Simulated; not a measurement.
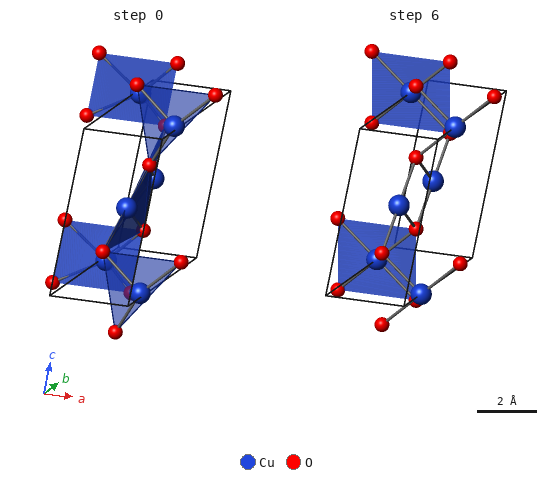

The structure of a crystal of CuO (set up in P1) before (left) and after (right) a relaxation, at one scale.

Style: polyhedral. Shown: the cell of the calculation, slightly off an axis.

Case: a zone-boundary wave of random shape, sigma 0.25 Å; relaxed back.

The calculation used an electronic-structure code, DFT PBEsol, scalar-relativistic, plane waves, PAW.

Input file:
```yaml
crystal:
  lattice:
    - [2.0425330805, -2.0503581781, 0.0]
    - [-4.0850661609, -4.1007163563, 0.0]
    - [-2.0425330805, -2.0503581781, -5.0922648297]
  atoms:
    - { symbol: Cu, position: [0.0553264421, 0.7656342662, -0.0066699449] }
    - { symbol: Cu, position: [-0.0553264421, 0.2343657338, 0.0066699449] }
    - { symbol: Cu, position: [0.4953761607, 0.3293548902, 0.460943987] }
    - { symbol: Cu, position: [0.5046238393, 0.6706451098, 0.539056013] }
    - { symbol: O, position: [0.5991669671, 0.4245157697, 0.6969743872] }
    - { symbol: O, position: [0.4008330329, 0.8254842303, 0.8030256128] }
    - { symbol: O, position: [0.5442495518, 0.6223005654, 0.2448348979] }
    - { symbol: O, position: [0.4557504482, 0.1276994346, 0.2551651021] }
basis:
  ecutwfc: 420
kpoints:
  mp_grid: { grid: [12, 8, 8] }
hamiltonian:
  xc: pbesol
scf:
  occupations: { method: gaussian, width: 0.15 }
output:
  forces: true
  stress: true
  eigenvalues: true
relax:
  adjacent_minimum: "off"
  f_tol: 0.01
  max_steps: 80
  cell: { stress_tol: 0.1 }
```

Launched with:
```bash
dft run input.yaml --threads 2 --pin off --max-ram 5120MiB --backend cpu --events-out ev --progress --plain --runs-dir out
```

Q: Summarise the run.

A: The run was cut off at its time limit before the program reported convergence, but its last step already meets the force threshold: the largest component is 0.00073 eV/Å against 0.01 eV/Å. The pressure is within 0.01 GPa of its target. The energy falls by 1723 meV per atom in 6 geometry steps. Largest force component: 30 eV/Å at the start, 0.00073 eV/Å at the end. Pressure: 66.81 GPa at the start and 0.01 GPa at the end. The largest moves relative to the cell, 0.42 Å, are those of O5 and O6. O5 goes along [−2 −1 1]. By element the largest moves are O 0.42 Å, Cu 0.40 Å. The drawn cell changes at constant volume: a 2.894 → 2.895 Å (0.0 %), b 5.788 → 5.789 Å (0.0 %), c unchanged at 5.857 Å, β 89.9° → 90.0°, γ 89.8° → 89.9°. Near-neighbour distances that change, for instance: Cu3–O6 2.612 → 1.928 Å, Cu3–Cu4 2.237 → 2.895 Å, Cu4–O5 1.287 → 1.928 Å, Cu2–O5 2.474 → 1.928 Å. New near contacts form, among them: Cu2–O5 (2.47 → 1.93 Å), Cu3–O6 (2.61 → 1.93 Å), Cu4–O8 (2.33 → 1.93 Å). Among the angles between lasting bonds that change: Cu2–O5–Cu4 135.9° → 115.8°, O5–Cu2–O8 160.6° → 180.0°, O6–Cu1–O7 162.7° → 180.0°. The space group (tolerance 0.01 Å) goes from P1 (No. 1) to P4_2/mmc (No. 131).

Limits of the set-up: without a dispersion correction the spacing of layers or molecules that only dispersion holds together is unreliable.

The PBEsol cell relaxation behind this (8 atoms in its input) was stopped at its time limit after 10 min of wall time on 2 threads of Intel Xeon Platinum 8488C (Sapphire Rapids), with a peak memory of 1.5 GiB. The host was shared with other jobs. The program was a development build.
